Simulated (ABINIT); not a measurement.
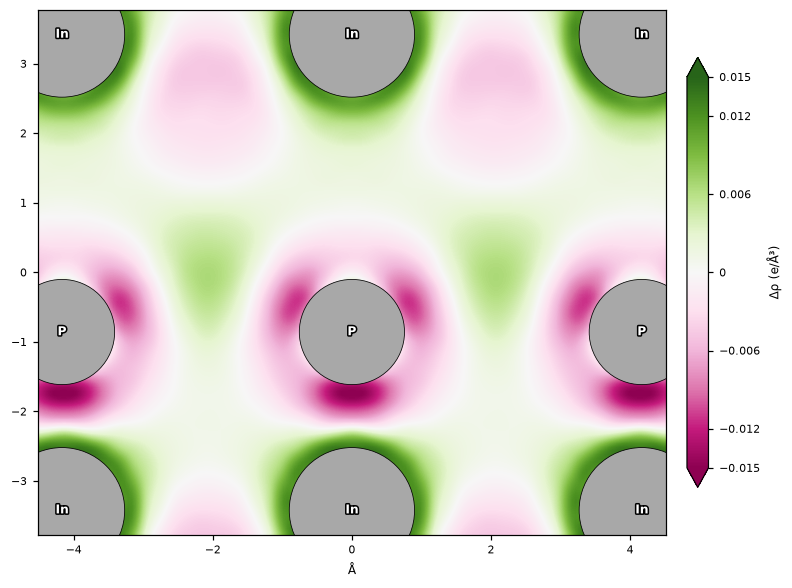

InP. Difference of the valence pseudo-densities of two functionals at the same geometry, on the (100) plane of the calculation cell: PBEsol less r2SCAN.

Both computed with ABINIT (plane waves, PAW), on the same k-point mesh. Grey discs cover the atomic cores.

```cif
data_structure
_symmetry_space_group_name_H-M 'P 1'
_symmetry_Int_Tables_number 1
_cell_length_a 4.1681
_cell_length_b 4.1681
_cell_length_c 6.8400
_cell_angle_alpha 90.000
_cell_angle_beta 90.000
_cell_angle_gamma 120.000
_cell_volume 102.91
loop_
_atom_site_label
_atom_site_type_symbol
_atom_site_fract_x
_atom_site_fract_y
_atom_site_fract_z
_atom_site_occupancy
In1 In 0.33333 0.66667 0.00020 1
In2 In 0.66667 0.33333 0.50020 1
P1 P 0.33333 0.66667 0.37480 1
P2 P 0.66667 0.33333 0.87480 1
```

**Where does the change of functional move the electrons?**

Against r2SCAN, PBEsol gives more density around In (+0.010 e/Å³ on average at 1.1 Å from the nucleus), less density around P (−0.008 e/Å³ on average at 0.9 Å from the nucleus) and a change of −0.006 e/Å³ at the midpoint of In–P.

Wall times with 4 atoms in the input: PBEsol band structure, 2.2 min; r2SCAN band structure, 8.3 min. They ran on one thread of Intel Xeon 6975P-C (Granite Rapids). Launch command: `abinit run.abi > log 2>&1`. This isn't a like-for-like benchmark. The hosts were shared with other jobs, which can slow a run.
